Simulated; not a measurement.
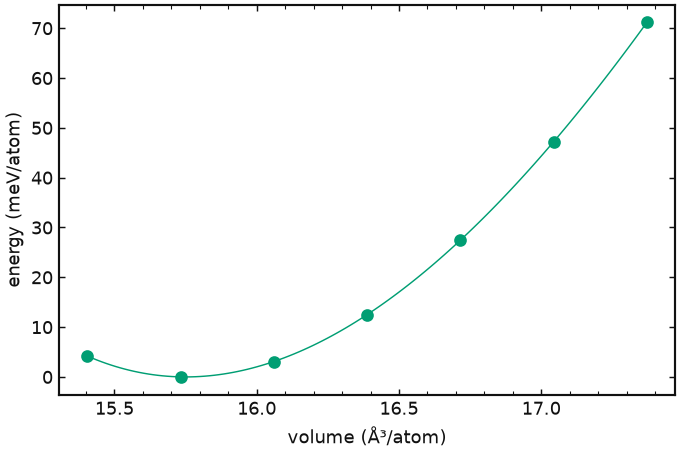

Plotted: energy against volume for AlAu₂, space group I4/mmm (No. 139).

Structure:
```
Au Al
1.0
    -1.67151    1.67151    4.39908
     1.67151   -1.67151    4.39908
     1.67151    1.67151   -4.39908
Au Al
2 1
Direct
  0.34373 0.34373 0.00000
  0.65627 0.65627 0.00000
  0.00000 0.00000 0.00000
```

Calculation: plane-wave DFT, no spin polarisation; energies at scaled volumes of the given cell, shape and fractions fixed, counted from the fit's minimum, third-order Birch-Murnaghan fit. Level: LDA.

```json
{"setting": "k mesh", "value": "11×11×11"}
{"setting": "occupations", "value": "Fermi–Dirac"}
{"setting": "smearing width", "value": "0.05 eV"}
{"setting": "potentials", "value": "built-in PAW"}
{"setting": "wave cutoff", "value": "420 eV"}
{"setting": "density cutoff", "value": "1680 eV"}
```

From this curve and the settings, what does the calculation give for the pressure at the same points?

The pressure falls from 3.98 GPa at volume 15.40 Å³/atom to −12.64 GPa at 17.37 Å³/atom, and changes sign near 15.75 Å³/atom.

| volume (Å³/atom) | pressure (GPa) |
| --- | --- |
| 15.40 | 3.98 |
| 15.73 | 0.19 |
| 16.06 | −3.12 |
| 16.39 | −6.01 |
| 16.72 | −8.53 |
| 17.04 | −10.73 |
| 17.37 | −12.64 |

Keep in mind: spin-orbit coupling left out, heavy elements; the atomic fractions, and in a volume scan the shape, are frozen while scaling, which makes layered, chain and framework solids too stiff.

A run of the LDA equation of state behind this (3 atoms in its input) took 24 s of wall time on 2 threads of Arm Neoverse V2. The host was shared, and the program was a development build.
